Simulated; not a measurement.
**Geometry relaxation, with input and output: HfS2 (part 1 of 3)**

HfS2 (slab, 6 atoms in the cell), computed with DFT PBE+D3(BJ), scalar-relativistic, plane waves, PAW, no spin polarisation.

The structure derives from a Materials Project entry. The input holds or restrains some coordinates. Forces given for the steps count only the free coordinates. Figures and captions count atoms from 1; the log counts them from 0 in places.

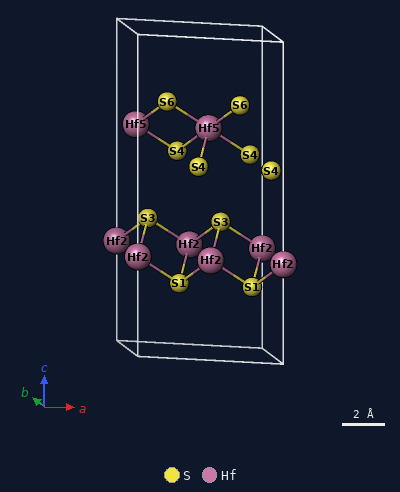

Figure 1. The input geometry (ball-and-stick view of the 2 × 1 repeat of the cell, with the vacuum cut short, seen slightly off an axis; atoms are numbered from 1 in the order of the input). An atom can appear more than once, as a periodic image. Near neighbours in the periodic cell (some may lie outside the picture): S has 3 Hf at 2.54 to 2.55 Å; Hf has 6 S at 2.54 to 2.55 Å.

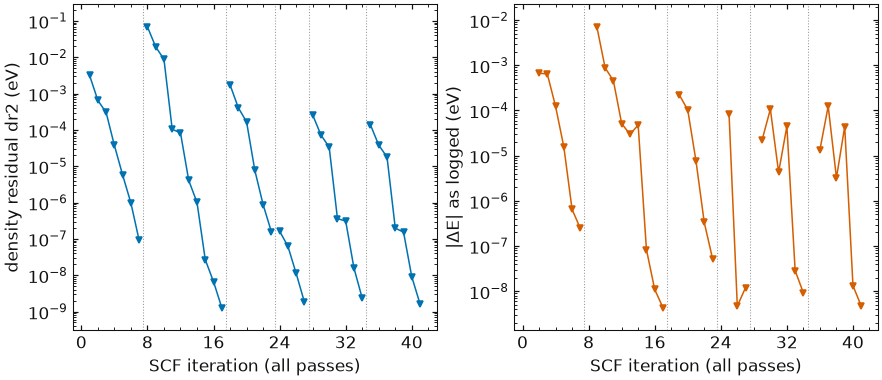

Figure 2. Convergence of the self-consistent field: density residual dr2 and size of the energy change against the SCF iteration. The dotted lines part the SCF passes of the relaxation: geometry steps, rejected trials and re-solves on a re-selected basis. The 6 passes take 4 to 10 iterations each, 41 in all.

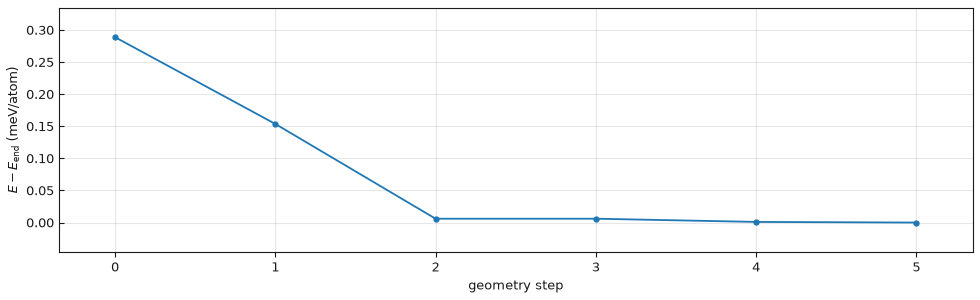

Figure 3. Progress of the restrained relaxation, step by step (the first geometry is step 0 here and step 1 in the log).

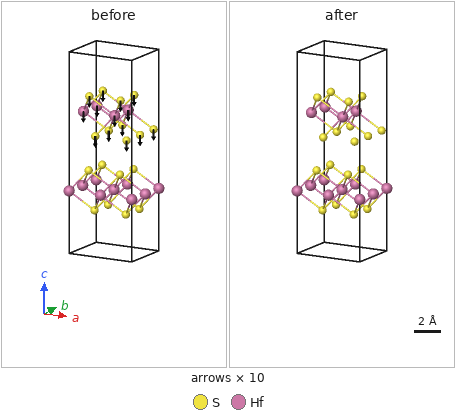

Figure 4. Before (left) and after (right) the restrained relaxation, at one scale (ball-and-stick view of the 2 × 2 repeat of the cell, with the vacuum cut short, seen slightly off an axis). The black arrows give the displacements, magnified 10 times. The energy falls by 0.3 meV per atom in 5 geometry steps. The largest force component goes from 0.033 to 0.00036 eV/Å. The largest moves, 0.092 Å, are those of S4, Hf5 and S6. By element the largest moves are S 0.092 Å, Hf 0.092 Å. The cell stays as it was. (Atoms are counted from 1 in the order of the input.)

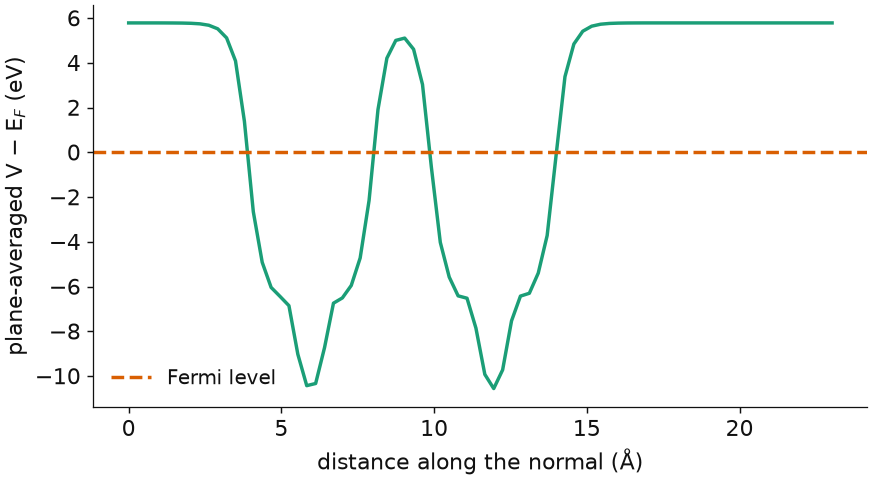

Figure 5. Plane average of the electrostatic potential energy of an electron across the cell, from the Fermi level. The vacuum level lies 5.78 eV above the Fermi level.

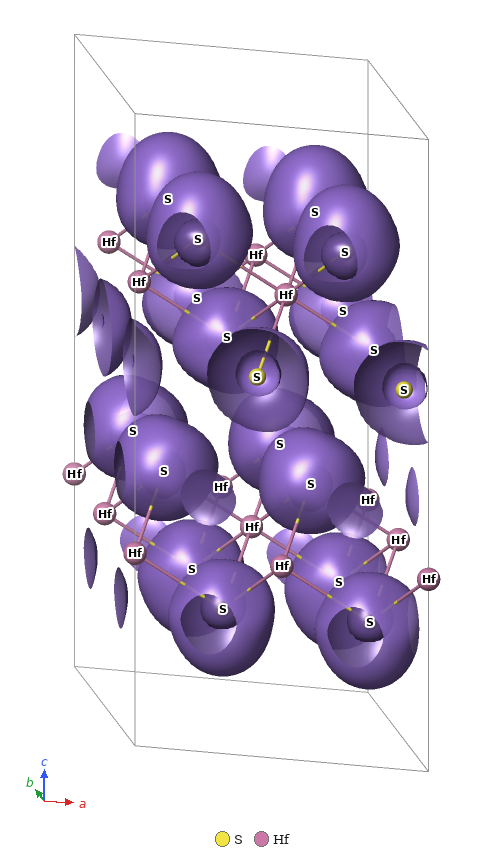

Figure 6. Isosurface of the ELF at 0.7 (purple), seen slightly off an axis. Core shells and regions of very low density are left out. Sticks mark near contacts. Values along the shortest contacts: Hf–S (2.54 Å): the ELF is about 0.40 at the midpoint. The fields are those of the smooth PAW valence density.

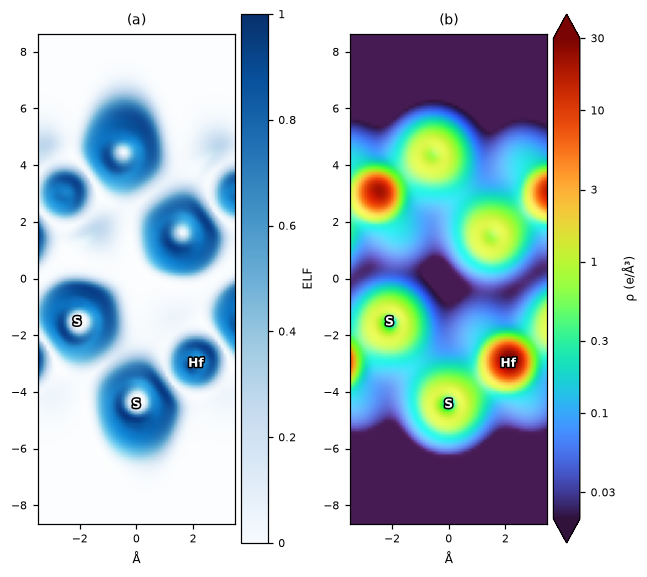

Figure 7. (a) ELF; (b) valence charge density (pseudo) on the (110) plane of the calculation cell, a cut from vacuum to vacuum. Hf–S (2.55 Å): ρ at the midpoint is about 0.46 e/Å³; the ELF is about 0.40 at the midpoint. The density dies away to nearly zero in the vacuum. The strong features right at Hf lie inside the PAW spheres (semicore, d or f shells) and say nothing about bonding.

These pictures come from the run below.

### The input
```yaml
crystal:
  lattice:
    - [3.6183310015, 0.0, 0.0]
    - [-1.8091655007, 3.1335665666, 0.0]
    - [0.0, 0.0, 23.3211620379]
  atoms:
    - { symbol: S, position: [0.6666666667, 0.3333333333, 0.1929577948] }
    - { symbol: Hf, position: [0.0, 0.0, 0.255357519] }
    - { symbol: S, position: [0.3333333333, 0.6666666667, 0.3175808459] }
    - { symbol: S, position: [0.8333333333, 1.0, 0.4534428136] }
    - { symbol: Hf, position: [0.1666666667, 0.6666666667, 0.5156656044] }
    - { symbol: S, position: [0.5, 1.3333333333, 0.5780626493] }
basis:
  ecutwfc: 420
kpoints:
  mp_grid: { grid: [9, 9, 1] }
hamiltonian:
  xc: pbe
  dispersion: d3bj
scf:
  occupations: { method: gaussian, width: 0.05 }
output:
  forces: true
  eigenvalues: true
  write_density: true
  write_potential: true
  elf: true
  volumetric_format: npy
relax:
  adjacent_minimum: "off"
  f_tol: 0.003
  max_steps: 20
  constraints: [{ site: 0 }, { sites: [1, 2, 3, 4, 5], fix: xy }]
efield:
  axis: 3
  dipole_correction: true
  ramp_width: 0.04
```

Run as:
```bash
dft run input.yaml --threads 1 --pin off --max-ram 3072MiB --backend cpu --events-out ev --progress --plain --runs-dir out
```

### Output
```
Engine: dft, aarch64-unknown-linux-gnu
Pseudopotentials: kind: paw
Pseudopotential: S, paw, valence charge 6, recommended cutoff 420 eV (normal), S.paw
Pseudopotential: Hf, paw, valence charge 26, recommended cutoff 420 eV (normal), Hf.paw
Functional definition: PBE
  parameter kappa = 0.804
  parameter beta = 0.06672455060314922
  exchange = pbe_x(kappa = kappa, mu = beta*pi^2/3)
  correlation = pbe_c(beta = beta)
Crystal: 6 atoms, lattice volume = 264.422 Å³
Basis set: ecut = 420 eV, 5093 PW (Γ), exchange–correlation on 50×50×320 points (8 copies of the dense FFT grid, shifted against one another)
Bands: 46, of which v1, the nominal top of the filled ones, is band 38 counted from 1 (37 counted from 0)
Symmetry: 1 space group operations
k-points: 41 of 81 (time reversal used)
Non-local potential: S, projectors of the file, l = 0: 2, l = 1: 2, l = 2: 2
Non-local potential: Hf, projectors of the file, l = 0: 3, l = 1: 2, l = 2: 2, l = 3: 3
PAW form: soft (Blöchl's): semilocal exchange-correlation on the pseudo side does not see the compensation charge
PAW one-centre angular grid: S, 110 points (default); XC on 64 Gauss nodes
PAW one-centre angular grid: Hf, 590 points (default); XC on 64 Gauss nodes
Initial density: superposition of atomic densities (neutral atoms: chi_scale 0, normalization atom), corrected by the library's trained network
Initial wavefunctions: pseudopotential atomic-orbital guess
Functional: x = pbe(κ = 0.804, μ = 0.2195149727645171), c = pbe(β = 0.06672455060314922)
SCF iter   1: F=—  HF=-35061.997532 eV  |F-HF|=—  |Δ(HF+E_count)|=         —  Δρ=1.10e-3  dr2=3.16e-3  ethr=1.77e-3  p=0.000 e·Å  D=1.51e-5 V/Å  ΔV_dip=-0.00 eV  dr2_dipole=8.20e-9  V_vac-E_F(+/−)=5.74/5.75 eV  ⟨swp⟩=7.4  Hψ=8098  notcnv=0  defer=10
efield: sawtooth ramp at fractional position 0.8655 (placed from the atoms, in the widest stretch of the axis that holds none; the zero of the levels goes with the place), width 0.0400; the density the first Hamiltonian is built on has a dipole p = 0.000 e·Å; the dipole correction subtracts the counter field D = 1.51e-5 V/Å, which shifts the + side's vacuum level by -0.00 eV against the − side's; the planar-averaged density in the ramp window peaks in size at 5.9e-5 e/Å³
preconditioner: auto → Resta (q_TF=auto, 2.216 Å⁻¹)  ε∞=3.3  [insulator: Δε(μ)=1.074 eV  Ē_g=11.711 eV  σ=0.050 eV  W_gap=1.00  n_scr=58 (ndim 8)  ℏωp=17.7 eV  f_vac=0.497  D(μ)=0.00/eV (n_scr^D=0)  ε∞_Penn≈3.3  vacuum switching on, ρ_ref=9.9e-3 e/Å³]
SCF iter   2: F=—  HF=-35061.998199 eV  |F-HF|=—  |Δ(HF+E_count)|=   6.67e-4  Δρ=6.26e-4  dr2=6.49e-4  ethr=4.16e-6  p=-0.000 e·Å  D=-5.04e-6 V/Å  ΔV_dip=0.00 eV  dr2_dipole=1.37e-8  V_vac-E_F(+/−)=5.77/5.77 eV  ⟨swp⟩=2.7  Hψ=4279  notcnv=0  defer=40
SCF iter   3: F=—  HF=-35061.998844 eV  |F-HF|=—  |Δ(HF+E_count)|=   6.45e-4  Δρ=2.20e-4  dr2=3.02e-4  ethr=8.54e-7  p=0.000 e·Å  D=2.79e-5 V/Å  ΔV_dip=-0.00 eV  dr2_dipole=3.17e-8  V_vac-E_F(+/−)=5.76/5.76 eV  ⟨swp⟩=2.0  Hψ=2361  notcnv=0  defer=40
SCF iter   4: F=—  HF=-35061.998967 eV  |F-HF|=—  |Δ(HF+E_count)|=   1.24e-4  Δρ=6.05e-5  dr2=3.75e-5  ethr=3.98e-7  p=-0.000 e·Å  D=-3.80e-6 V/Å  ΔV_dip=0.00 eV  dr2_dipole=8.89e-9  V_vac-E_F(+/−)=5.77/5.77 eV  ⟨swp⟩=2.1  Hψ=2238  notcnv=0  defer=40
SCF iter   5: F=—  HF=-35061.998983 eV  |F-HF|=—  |Δ(HF+E_count)|=   1.57e-5  Δρ=2.94e-5  dr2=5.72e-6  ethr=4.94e-8  p=0.000 e·Å  D=1.14e-5 V/Å  ΔV_dip=-0.00 eV  dr2_dipole=1.51e-9  V_vac-E_F(+/−)=5.77/5.77 eV  ⟨swp⟩=2.4  Hψ=2648  notcnv=0  defer=40
SCF iter   6: F=—  HF=-35061.998984 eV  |F-HF|=—  |Δ(HF+E_count)|=   6.49e-7  Δρ=1.48e-5  dr2=9.72e-7  ethr=7.53e-9  p=0.000 e·Å  D=4.65e-6 V/Å  ΔV_dip=-0.00 eV  dr2_dipole=3.49e-10  V_vac-E_F(+/−)=5.78/5.78 eV  ⟨swp⟩=2.7  Hψ=3251  notcnv=0  defer=40
SCF iter   7: F=-35061.998984 eV  HF=-35061.998984 eV  |F-HF|=8.52e-8  |Δ(HF+E_count)|=   2.46e-7  Δρ=4.76e-6  dr2=9.05e-8  ethr=2.96e-10  p=0.000 e·Å  D=8.77e-6 V/Å  ΔV_dip=-0.00 eV  dr2_dipole=2.51e-10  V_vac-E_F(+/−)=5.78/5.78 eV  ⟨swp⟩=18.7  Hψ=18554  notcnv=0
SCF 1 converged in 7 iterations: F = -35061.998984 eV  dr2 = 9.05e-8
  Residual-converged pass: ⟨swp⟩=1.0  Hψ=2051  notcnv=0  max |occ|·‖R‖ = 7.1e-9 eV (tolerance 1.0e-8 eV)  dr2=9.05e-8  dr2_onsite=1.62e-7  max |Δocc| = 4.0e-62
  greatest PAW one-centre occupation: 0.999 electrons in one spin orbital (limit 2), on the Hf atom at site 1 (counted from 0), in its partial waves of l = 0
relax step   1: F+E_penalty+E_count = -35061.99898391 eV  Δ(F+E_penalty+E_count) = +0.000e0 eV  max|allowed force component| = 3.262e-2 eV/Å  Δτ_max = 0.0000 Å  (7 SCF iters, dr2 threshold 2.25e-7 eV, accepted)
Initial density: handed on by an earlier stage of this run
Initial wavefunctions: those handed on with the density
iter 1 solved again at ethr=8.88e-5 eV; its pass at ethr=3.10e-3 eV (dr2=6.75e-2 eV) is discarded
SCF iter   1: F=—  HF=-35062.008106 eV  |F-HF|=—  |Δ(HF+E_count)|=         —  Δρ=5.43e-3  dr2=6.88e-2  ethr=8.88e-5  p=0.000 e·Å  D=8.81e-6 V/Å  ΔV_dip=-0.00 eV  dr2_dipole=2.75e-3  V_vac-E_F(+/−)=5.78/5.78 eV  ⟨swp⟩=2.0  Hψ=6462  notcnv=0  defer=100
efield: sawtooth ramp at fractional position 0.8655 (handed on by an earlier solve), width 0.0400; the density the first Hamiltonian is built on has a dipole p = 0.000 e·Å; the dipole correction subtracts the counter field D = 8.81e-6 V/Å, which shifts the + side's vacuum level by -0.00 eV against the − side's; the planar-averaged density in the ramp window peaks in size at 9.7e-8 e/Å³
preconditioner: auto → Resta (q_TF=auto, 2.216 Å⁻¹)  ε∞=3.3  [insulator: Δε(μ)=1.046 eV  Ē_g=11.705 eV  σ=0.050 eV  W_gap=1.00  n_scr=58 (ndim 8)  ℏωp=17.7 eV  f_vac=0.500  D(μ)=0.00/eV (n_scr^D=0)  ε∞_Penn≈3.3  vacuum switching on, ρ_ref=9.9e-3 e/Å³]
SCF iter   2: F=—  HF=-35062.001004 eV  |F-HF|=—  |Δ(HF+E_count)|=   7.10e-3  Δρ=2.64e-3  dr2=1.94e-2  ethr=8.88e-5  p=0.014 e·Å  D=9.24e-3 V/Å  ΔV_dip=-0.22 eV  dr2_dipole=2.42e-3  V_vac-E_F(+/−)=5.61/5.83 eV  ⟨swp⟩=2.2  Hψ=2486  notcnv=0  defer=100
SCF iter   3: F=—  HF=-35062.000123 eV  |F-HF|=—  |Δ(HF+E_count)|=   8.81e-4  Δρ=1.65e-3  dr2=8.81e-3  ethr=2.55e-5  p=-0.002 e·Å  D=-1.45e-3 V/Å  ΔV_dip=0.03 eV  dr2_dipole=9.79e-4  V_vac-E_F(+/−)=5.81/5.77 eV  ⟨swp⟩=2.0  Hψ=3424  notcnv=0  defer=100
SCF iter   4: F=—  HF=-35061.999666 eV  |F-HF|=—  |Δ(HF+E_count)|=   4.57e-4  Δρ=2.17e-4  dr2=1.04e-4  ethr=1.16e-5  p=0.002 e·Å  D=1.06e-3 V/Å  ΔV_dip=-0.02 eV  dr2_dipole=1.95e-5  V_vac-E_F(+/−)=5.77/5.80 eV  ⟨swp⟩=2.0  Hψ=2199  notcnv=0  defer=100
SCF iter   5: F=—  HF=-35061.999717 eV  |F-HF|=—  |Δ(HF+E_count)|=   5.15e-5  Δρ=9.58e-5  dr2=8.31e-5  ethr=1.37e-7  p=-0.000 e·Å  D=-1.23e-4 V/Å  ΔV_dip=0.00 eV  dr2_dipole=1.78e-5  V_vac-E_F(+/−)=5.79/5.78 eV  ⟨swp⟩=2.8  Hψ=3283  notcnv=0  defer=100
SCF iter   6: F=—  HF=-35061.999747 eV  |F-HF|=—  |Δ(HF+E_count)|=   2.98e-5  Δρ=5.14e-5  dr2=4.06e-6  ethr=1.09e-7  p=0.001 e·Å  D=3.81e-4 V/Å  ΔV_dip=-0.01 eV  dr2_dipole=1.80e-7  V_vac-E_F(+/−)=5.78/5.79 eV  ⟨swp⟩=2.0  Hψ=2186  notcnv=0  defer=100
SCF iter   7: F=—  HF=-35061.999795 eV  |F-HF|=—  |Δ(HF+E_count)|=   4.75e-5  Δρ=1.24e-5  dr2=1.01e-6  ethr=5.35e-9  p=0.000 e·Å  D=2.95e-4 V/Å  ΔV_dip=-0.01 eV  dr2_dipole=1.61e-8  V_vac-E_F(+/−)=5.78/5.79 eV  ⟨swp⟩=2.1  Hψ=3239  notcnv=0  defer=100
iter 8 did not close the SCF: its close was put off until two iterations running show no level that it waits for move by more than its bar (scf_convergence_deferred on its scf_iter line)
SCF iter   8: F=-35061.999795 eV  HF=-35061.999795 eV  |F-HF|=2.07e-9  |Δ(HF+E_count)|=   8.39e-8  Δρ=4.12e-6  dr2=2.68e-8  ethr=8.75e-11  p=0.000 e·Å  D=3.06e-4 V/Å  ΔV_dip=-0.01 eV  dr2_dipole=2.27e-10  V_vac-E_F(+/−)=5.78/5.79 eV  ⟨swp⟩=17.3  Hψ=17390  notcnv=0
iter 9 did not close the SCF: its close was put off until two iterations running show no level that it waits for move by more than its bar (scf_convergence_deferred on its scf_iter line)
SCF iter   9: F=-35061.999795 eV  HF=-35061.999795 eV  |F-HF|=1.36e-9  |Δ(HF+E_count)|=   1.10e-8  Δρ=1.77e-6  dr2=6.64e-9  ethr=3.52e-11  p=0.000 e·Å  D=3.01e-4 V/Å  ΔV_dip=-0.01 eV  dr2_dipole=9.62e-13  V_vac-E_F(+/−)=5.78/5.79 eV  ⟨swp⟩=7.0  Hψ=13812  notcnv=0
SCF iter  10: F=-35061.999795 eV  HF=-35061.999795 eV  |F-HF|=8.15e-10  |Δ(HF+E_count)|=   4.34e-9  Δρ=6.62e-7  dr2=1.28e-9  ethr=8.73e-12  p=0.000 e·Å  D=2.99e-4 V/Å  ΔV_dip=-0.01 eV  dr2_dipole=9.11e-12  V_vac-E_F(+/−)=5.78/5.79 eV  ⟨swp⟩=6.3  Hψ=12525  notcnv=0
SCF 2 converged in 10 iterations: F = -35061.999795 eV  dr2 = 1.28e-9
relax step   2: F+E_penalty+E_count = -35061.99979476 eV  Δ(F+E_penalty+E_count) = -8.108e-4 eV  max|allowed force component| = 8.440e-2 eV/Å  Δτ_max = 0.1233 Å  (10 SCF iters, accepted)
```

The PBE+D3(BJ) relaxation behind this (6 atoms in its input) took 5.2 min on one thread of Arm Neoverse V1, with a peak memory of 0.69 GiB. The host was shared, and the program was a development build.
